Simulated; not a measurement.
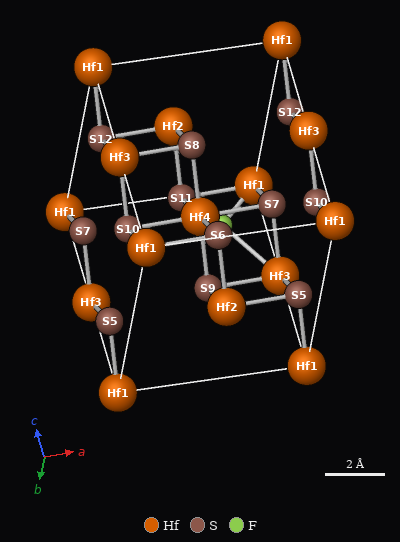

The structure (ball-and-stick view of the cell of the calculation, seen at an oblique angle; atoms are numbered from 1 in the order of the input).

## Hf4S8F (charge −1): single-point calculation

Hf4S8F (defect cell, 13 atoms in the cell, total charge −1), computed with DFT PBE+D3(BJ), scalar-relativistic, plane waves, PAW, PAW set soft_1, no spin polarisation.

The structure derives from a Materials Project entry. Figures and captions count atoms from 1; the log counts them from 0 in places.

### Input file
```yaml
crystal:
  lattice:
    - [-3.606456509, 0.0, -5.7711732071]
    - [-3.606456509, 0.0, 5.7711732071]
    - [3.606456509, 6.2465659089, 0.0]
  atoms:
    - { symbol: Hf, position: [1.0, 0.0, 0.0] }
    - { symbol: Hf, position: [0.5, 0.5, 0.0] }
    - { symbol: Hf, position: [1.0, 0.0, 0.5] }
    - { symbol: Hf, position: [0.5, 0.5, 0.5] }
    - { symbol: S, position: [0.9594927159, 0.7071739508, 0.1666666667] }
    - { symbol: S, position: [0.4594927159, 0.2071739508, 0.1666666667] }
    - { symbol: S, position: [0.9594927159, 0.7071739508, 0.6666666667] }
    - { symbol: S, position: [0.4594927159, 0.2071739508, 0.6666666667] }
    - { symbol: S, position: [0.5405072841, 0.7928260492, 0.3333333333] }
    - { symbol: S, position: [0.0405072841, 0.2928260492, 0.3333333333] }
    - { symbol: S, position: [0.5405072841, 0.7928260492, 0.8333333333] }
    - { symbol: S, position: [0.0405072841, 0.2928260492, 0.8333333333] }
    - { symbol: F, position: [0.75, -0.0833333333, -0.25] }
total_charge: -1
basis:
  ecutwfc: 420
kpoints:
  mp_grid: { grid: [4, 4, 4] }
hamiltonian:
  xc: pbe
  pseudopotentials: { kind: paw, paw: { folder: soft_1 } }
  dispersion: d3bj
scf:
  occupations: { method: gaussian, width: 0.05 }
output:
  forces: true
  stress: true
  eigenvalues: true
  write_density: true
  write_potential: true
  elf: true
  volumetric_format: npy
```

Hardware: 4 threads of Arm Neoverse V1, 24 GiB of memory available, shared host.

Command:
```bash
dft run input.yaml --threads 4 --pin off --max-ram 8192MiB --backend cpu --events-out ev --progress --plain --runs-dir out
```

### What the program printed
```
Engine: dft, aarch64-unknown-linux-gnu
Pseudopotentials: kind: paw
Pseudopotential: Hf, paw, valence charge 26, recommended cutoff 420 eV (normal), [file]
Pseudopotential: S, paw, valence charge 6, recommended cutoff 420 eV (normal), [file]
Pseudopotential: F, paw, valence charge 7, recommended cutoff 420 eV (normal), [file]
Functional definition: PBE
  parameter kappa = 0.804
  parameter beta = 0.06672455060314922
  exchange = pbe_x(kappa = kappa, mu = beta*pi^2/3)
  correlation = pbe_c(beta = beta)
Crystal: 13 atoms, lattice volume = 260.026 Å³
Basis set: ecut = 420 eV, 5055 PW (Γ), exchange–correlation on 96×96×100 points (8 copies of the dense FFT grid, shifted against one another)
Bands: 96, of which v1, the nominal top of the filled ones, is band 80 counted from 1 (79 counted from 0)
Symmetry: 1 space group operations
Space group: P1 (ITA 1), of the structure as read, at distance tolerance 6.4e-5 Å
k-points: 36 of 64 (time reversal used)
Non-local potential: Hf, projectors of the file, l = 0: 3, l = 1: 2, l = 2: 2, l = 3: 3
Non-local potential: S, projectors of the file, l = 0: 2, l = 1: 2, l = 2: 1
Non-local potential: F, projectors of the file, l = 0: 2, l = 1: 2, l = 2: 1
PAW form: soft (Blöchl's): semilocal exchange-correlation on the pseudo side does not see the compensation charge
PAW one-centre angular grid: Hf, 590 points (default); XC on 64 Gauss nodes
PAW one-centre angular grid: S, 110 points (default); XC on 64 Gauss nodes
PAW one-centre angular grid: F, 110 points (default); XC on 64 Gauss nodes
Initial density: superposition of atomic densities (chi_scale 0.1, normalization cell, long waves kept (reshape's long-wave potential 0.11 eV rms))
Initial wavefunctions: pseudopotential atomic-orbital guess
Functional: x = pbe(κ = 0.804, μ = 0.2195149727645171), c = pbe(β = 0.06672455060314922)
SCF iter   1: F=—  HF=-70956.782319 eV  |F-HF|=—  |Δ(HF+E_count)|=         —  Δρ=2.62e-1  dr2=3.16e2  ethr=3.10e-3  ⟨swp⟩=8.0  Hψ=14746  notcnv=0  defer=2
preconditioner: auto → LDOS  [metal: Δε(μ)=0.016 eV  Ē_g=12.188 eV  σ=0.050 eV  W_gap=0.17  n_scr=70 (ndim 8)  ℏωp=26.1 eV  f_vac=0.020  D(μ)=11.13/eV (n_scr^D=90)  β→1.0]
SCF iter   2: F=—  HF=-70934.532269 eV  |F-HF|=—  |Δ(HF+E_count)|=    2.23e1  Δρ=1.82e-1  dr2=4.36e1  ethr=3.10e-3  ⟨swp⟩=6.8  Hψ=14211  notcnv=0  defer=328
SCF iter   3: F=—  HF=-70921.439412 eV  |F-HF|=—  |Δ(HF+E_count)|=    1.31e1  Δρ=6.19e-2  dr2=8.27e0  ethr=3.10e-3  ⟨swp⟩=5.2  Hψ=9691  notcnv=0  defer=358
SCF iter   4: F=—  HF=-70920.253999 eV  |F-HF|=—  |Δ(HF+E_count)|=    1.19e0  Δρ=1.98e-2  dr2=1.35e0  ethr=3.10e-3  ⟨swp⟩=4.1  Hψ=7506  notcnv=0  defer=356
SCF iter   5: F=—  HF=-70919.979346 eV  |F-HF|=—  |Δ(HF+E_count)|=   2.75e-1  Δρ=1.09e-2  dr2=3.67e-1  ethr=8.43e-4  ⟨swp⟩=3.8  Hψ=4845  notcnv=0  defer=358
SCF iter   6: F=—  HF=-70919.919279 eV  |F-HF|=—  |Δ(HF+E_count)|=   6.01e-2  Δρ=4.33e-3  dr2=8.89e-2  ethr=2.29e-4  ⟨swp⟩=4.1  Hψ=6023  notcnv=0  defer=355
SCF iter   7: F=—  HF=-70919.905519 eV  |F-HF|=—  |Δ(HF+E_count)|=   1.38e-2  Δρ=2.63e-3  dr2=1.84e-2  ethr=5.55e-5  ⟨swp⟩=2.8  Hψ=6207  notcnv=0  defer=355
SCF iter   8: F=—  HF=-70919.901184 eV  |F-HF|=—  |Δ(HF+E_count)|=   4.33e-3  Δρ=1.09e-3  dr2=3.42e-3  ethr=1.15e-5  ⟨swp⟩=2.1  Hψ=6132  notcnv=0  defer=355
SCF iter   9: F=—  HF=-70919.900467 eV  |F-HF|=—  |Δ(HF+E_count)|=   7.17e-4  Δρ=4.50e-4  dr2=8.21e-4  ethr=2.14e-6  ⟨swp⟩=2.1  Hψ=5903  notcnv=0  defer=355
SCF iter  10: F=—  HF=-70919.900263 eV  |F-HF|=—  |Δ(HF+E_count)|=   2.04e-4  Δρ=1.09e-4  dr2=3.46e-5  ethr=5.13e-7  ⟨swp⟩=2.3  Hψ=5532  notcnv=0  defer=355
SCF iter  11: F=—  HF=-70919.900132 eV  |F-HF|=—  |Δ(HF+E_count)|=   1.32e-4  Δρ=4.00e-5  dr2=6.31e-6  ethr=2.16e-8  ⟨swp⟩=2.0  Hψ=5874  notcnv=0  defer=355
SCF iter  12: F=—  HF=-70919.900132 eV  |F-HF|=—  |Δ(HF+E_count)|=   6.21e-7  Δρ=1.69e-5  dr2=9.95e-7  ethr=3.94e-9  ⟨swp⟩=2.1  Hψ=5677  notcnv=0  defer=355
SCF iter  13: F=—  HF=-70919.900132 eV  |F-HF|=—  |Δ(HF+E_count)|=   3.00e-8  Δρ=6.20e-6  dr2=1.47e-7  ethr=6.22e-10  ⟨swp⟩=2.8  Hψ=6078  notcnv=0  defer=355
SCF iter  14: F=-70919.900132 eV  HF=-70919.900132 eV  |F-HF|=2.31e-8  |Δ(HF+E_count)|=   2.39e-8  Δρ=3.06e-6  dr2=3.09e-8  ethr=6.25e-11  ⟨swp⟩=20.9  Hψ=33506  notcnv=0
SCF 1 converged in 14 iterations: F = -70919.900132 eV  dr2 = 3.09e-8
  greatest PAW one-centre occupation: 0.999 electrons in one spin orbital (limit 2), on the Hf atom at site 0 (counted from 0), in its partial waves of l = 0
```

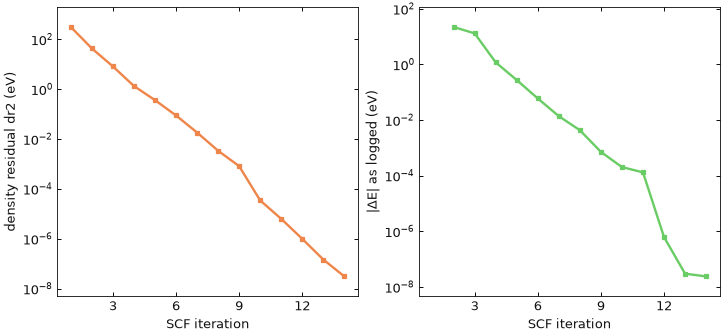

Convergence of the self-consistent field: density residual dr2 and size of the energy change against the SCF iteration. The residual falls at every step.

```
SCF converged after 14 iterations
Free energy (F): -70919.900132 eV
Harris-Foulkes:  -70919.900132 eV  (|F-HF|=2.31e-8)
Internal energy: -70919.893601 eV  (E = F + TS)
E sigma→0 (E₀):  -70919.896867 eV
Entropy (-TS):   -0.006531 eV (-0.502 meV/atom)
Fermi energy:    10.555857 eV
--- Per-component energies (eV) ---
  E_band       = -808.986536
  E_kinetic    = 2707.013089
  E_local      = -38341.711412  (includes V_loc(G=0)·N_el)
  E_nonlocal   = 612.936970
  E_hartree    = 18205.767234
  E_xc         = -1869.875408
  E_vxc        = -1800.107820  (∫ρ·V_xc dr)
  E_paw        = -35870.236037  (= ΣΔE_a)
  E_vpaw       = -398.657622  (= ΣTr[D̂ρ^β])
  E_aug_tail   = 0.001013  (compensation charges beyond the density's cutoff)
  E_ewald      = -16359.536802
  E_disp       = -4.252249  (pairwise vdW)
  E_smearing   = -0.006531  (= −TS)
  E_closure    = 0.000000  (closes the sum)
  E_deformation_potential = -16.249523  (in the stress; not in F)
  Σ components = -70919.900132   (vs F -70919.900132, Δ=0.00e0)
--- Forces (eV/Å), atoms counted from 1 ---
  atom   1  Hf    -1.20303689     5.13671770    -3.23177888
  atom   2  Hf    -0.62884165    -0.39341031     0.37228572
  atom   3  Hf    -0.20723985    -0.16781466    -0.14893256
  atom   4  Hf     0.32272767    -0.69024386    -0.42124861
  atom   5  S     -0.04258464     0.20154754    -0.15006823
  atom   6  S      0.16410852     0.10548805    -0.10102228
  atom   7  S     -0.18607964    -0.28827867    -1.83649744
  atom   8  S      0.12226823    -0.00308682    -0.11043128
  atom   9  S     -0.09791858    -0.67217957     0.10179357
  atom  10  S     -0.05193089    -0.00594369     0.05821406
  atom  11  S      9.32238067     3.09852421     3.04651124
  atom  12  S     -3.18047028     0.78608444     0.42338652
  atom  13  F     -4.33329126    -7.10747328     1.99771510
  max |Σ_I F_I| component: 9.14e-5 eV/Å
--- Stress (GPa, compression-positive) ---
       11.534295       0.219773       2.777713
        0.219773       6.271115      -1.302760
        2.777713      -1.302761       5.855543
  P = ⅓ Tr σ = 7.8870 GPa (78.870 kbar)
--- Band table (eV; the first three rows and the last of 36) ---
  k-point 0: bands = ["-52.6603", "-52.6215", "-52.5795", "-52.2366", "-22.5499", "-21.4412", "-21.3755", "-21.3318", "-21.3054", "-21.2535", "-21.2229", "-21.2130", "-21.1952", "-20.9706", "-20.9155", "-20.8109", "-17.5141", "-4.6364", "-3.7798", "-2.8405", "-2.7591", "-2.7189", "-2.6917", "-2.6816", "-2.6518", "-2.5827", "-2.5810", "-2.5715", "-2.5598", "-2.5464", "-2.5236", "-2.5220", "-2.5140", "-2.5056", "-2.4987", "-2.4953", "-2.4906", "-2.4796", "-2.4716", "-2.4686", "-2.4615", "-2.4560", "-2.2779", "-2.2578", "-2.2280", "-2.1867", "-2.1636", "-2.1446", "-2.1231", "-2.0338", "-1.9365", "-1.8911", "-1.7364", "0.3595", "0.7271", "1.2043", "4.2688", "4.4423", "4.5900", "4.8457", "5.5892", "6.0107", "6.3573", "6.4990", "6.5986", "6.6721", "6.7532", "6.8308", "6.8825", "7.0720", "7.3689", "7.4477", "8.0431", "8.3012", "8.3445", "8.7422", "8.8926", "9.1701", "9.3227", "10.2313", "10.4874", "10.7647", "10.8763", "11.7083", "11.8447", "12.1686", "13.3152", "13.4480", "13.5227", "13.6037", "13.6780", "14.0162", "14.5695", "14.6341", "14.7226", "14.8320"]
  k-point 1: bands = ["-52.6602", "-52.6216", "-52.5796", "-52.2366", "-22.5414", "-21.4475", "-21.3632", "-21.3171", "-21.3001", "-21.2635", "-21.2326", "-21.2182", "-21.1964", "-20.9817", "-20.9192", "-20.8116", "-17.5075", "-4.6309", "-3.6446", "-2.9011", "-2.7819", "-2.7181", "-2.6881", "-2.6650", "-2.6340", "-2.5878", "-2.5817", "-2.5718", "-2.5598", "-2.5431", "-2.5265", "-2.5167", "-2.5140", "-2.5055", "-2.5023", "-2.4948", "-2.4915", "-2.4795", "-2.4695", "-2.4604", "-2.4519", "-2.4154", "-2.2996", "-2.2520", "-2.2057", "-2.1874", "-2.1638", "-2.1451", "-2.1235", "-2.0718", "-2.0160", "-1.9619", "-1.8165", "0.3553", "0.7518", "1.1908", "4.5502", "4.7732", "4.8954", "5.0994", "5.5256", "5.9631", "6.1071", "6.2635", "6.5685", "6.6220", "6.7264", "6.8159", "6.9138", "7.2264", "7.4414", "7.6369", "7.7774", "7.8227", "8.0949", "8.2150", "8.5074", "8.6508", "9.2616", "10.5624", "10.7491", "10.9313", "11.2697", "11.8462", "12.1644", "12.2262", "12.9054", "13.1427", "13.3227", "13.4457", "13.5842", "13.8987", "14.3228", "14.5954", "14.7547", "15.0735"]
  k-point 2: bands = ["-52.6602", "-52.6216", "-52.5796", "-52.2366", "-22.5327", "-21.4545", "-21.3497", "-21.2899", "-21.2878", "-21.2798", "-21.2624", "-21.2171", "-21.1971", "-20.9936", "-20.9227", "-20.8122", "-17.5010", "-4.6251", "-3.4051", "-3.1118", "-2.7725", "-2.7081", "-2.6908", "-2.6616", "-2.6055", "-2.5954", "-2.5825", "-2.5719", "-2.5599", "-2.5373", "-2.5272", "-2.5163", "-2.5142", "-2.5050", "-2.5030", "-2.4917", "-2.4867", "-2.4794", "-2.4705", "-2.4602", "-2.4275", "-2.3657", "-2.3164", "-2.2817", "-2.1888", "-2.1785", "-2.1562", "-2.1449", "-2.1259", "-2.1023", "-2.0551", "-2.0389", "-1.9194", "0.3481", "0.7757", "1.1792", "5.0006", "5.1508", "5.2906", "5.3395", "5.4775", "5.9095", "6.0294", "6.4104", "6.4781", "6.5298", "6.6044", "6.7738", "6.8056", "6.8592", "7.1309", "7.2243", "7.5276", "7.7161", "7.8673", "8.2276", "8.4075", "8.6582", "8.8245", "10.6612", "10.8873", "11.4540", "11.7500", "11.9729", "12.2487", "12.4322", "12.5591", "12.6891", "12.7856", "13.2548", "13.5356", "13.8617", "14.6474", "14.7686", "14.8658", "14.9084"]
  k-point 35: bands = ["-52.6602", "-52.6216", "-52.5796", "-52.2366", "-22.5327", "-21.4545", "-21.3497", "-21.2899", "-21.2879", "-21.2799", "-21.2624", "-21.2171", "-21.1971", "-20.9936", "-20.9227", "-20.8122", "-17.5008", "-4.6327", "-3.1697", "-2.9367", "-2.8830", "-2.7918", "-2.7479", "-2.6627", "-2.5966", "-2.5842", "-2.5723", "-2.5620", "-2.5582", "-2.5345", "-2.5218", "-2.5169", "-2.5135", "-2.5048", "-2.5022", "-2.4921", "-2.4834", "-2.4794", "-2.4654", "-2.4595", "-2.4172", "-2.3406", "-2.3150", "-2.3038", "-2.2888", "-2.1888", "-2.1816", "-2.1540", "-2.1462", "-2.1267", "-2.0721", "-2.0566", "-2.0069", "0.3233", "0.7721", "1.1624", "5.0998", "5.2543", "5.3607", "5.5852", "5.7757", "5.8552", "6.0489", "6.1812", "6.2586", "6.4994", "6.6932", "6.7546", "6.9394", "7.0069", "7.0376", "7.2370", "7.3110", "7.6576", "7.9080", "8.2490", "8.2680", "8.3681", "8.5741", "10.7696", "10.8086", "11.4243", "11.6880", "12.4245", "12.4993", "12.6220", "12.8062", "12.9142", "13.0507", "13.3503", "13.5089", "13.6222", "14.3160", "14.4859", "14.4984", "14.7773"]
```

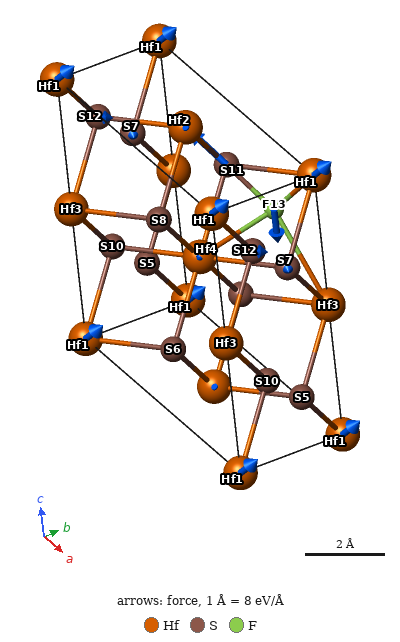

Forces on the atoms as blue arrows (ball-and-stick view of the cell of the calculation, seen slightly off an axis; atoms are numbered from 1 in the order of the input); the smallest are left out. The largest act on S11 (10.29 eV/Å); F13 (8.56 eV/Å); Hf1 (6.19 eV/Å); S12 (3.30 eV/Å). The geometry is not a stationary point of this energy.

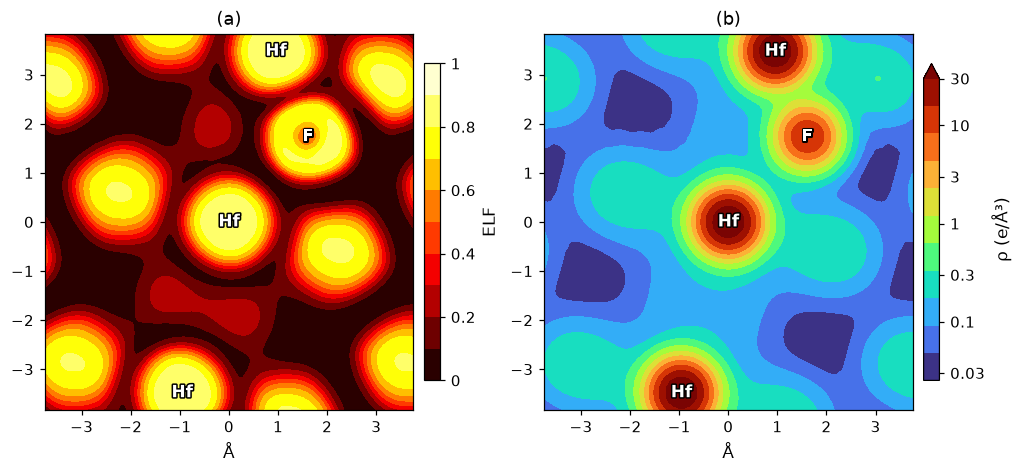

(a) electron localisation function; (b) valence electron density on the (101̄) plane of the calculation cell. Hf–F (1.86 Å): ρ is about 1.1 e/Å³ halfway; the ELF peaks at about 0.80 in the valence shell of F, 0.5 Å from its nucleus, and drops to about 0.20 between the two atoms (no shared pair; the contact is polar). Away from the nuclei the density in this plane falls to 0.03 e/Å³ at its lowest. The strong features right at Hf lie inside the PAW spheres (semicore, d or f shells) and say nothing about bonding. Core electrons are frozen (PAW), so the fields are smoothed inside the atomic spheres.

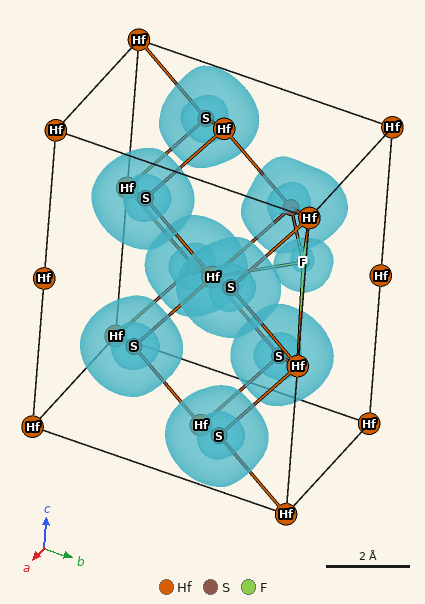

Isosurface of the electron localisation function at 0.7 (cyan), seen slightly off an axis. Only the valence region is drawn (cores and ρ < 0.01 e/Å³ removed). Sticks mark near contacts. The outline is the calculation cell. Along the contacts the grid gives the following. S–F (1.67 Å): the ELF peaks at about 0.75 between the atoms. Hf–F (1.86 Å): the ELF peaks at about 0.80 in the valence shell of F, 0.5 Å from its nucleus, and drops to about 0.20 between the two atoms; a polar contact without a shared pair, in a metal.

### Key numbers

```json
{"quantity": "outcome", "value": "converged"}
{"quantity": "electrons treated", "value": "160"}
{"quantity": "free energy", "value": "−70919.9001 eV"}
{"quantity": "Fermi energy", "value": "10.556 eV"}
{"quantity": "gap on the k-point mesh", "value": "none (metallic)"}
{"quantity": "pressure", "value": "7.89 GPa"}
{"quantity": "largest force (length of the vector)", "value": "10.285 eV/Å"}
{"quantity": "wall time", "value": "52 s (CPU time 3.4 min)"}
{"quantity": "peak memory", "value": "1.1 GiB"}
```

### Remarks

Spin–orbit coupling is left out, which matters for Hf.
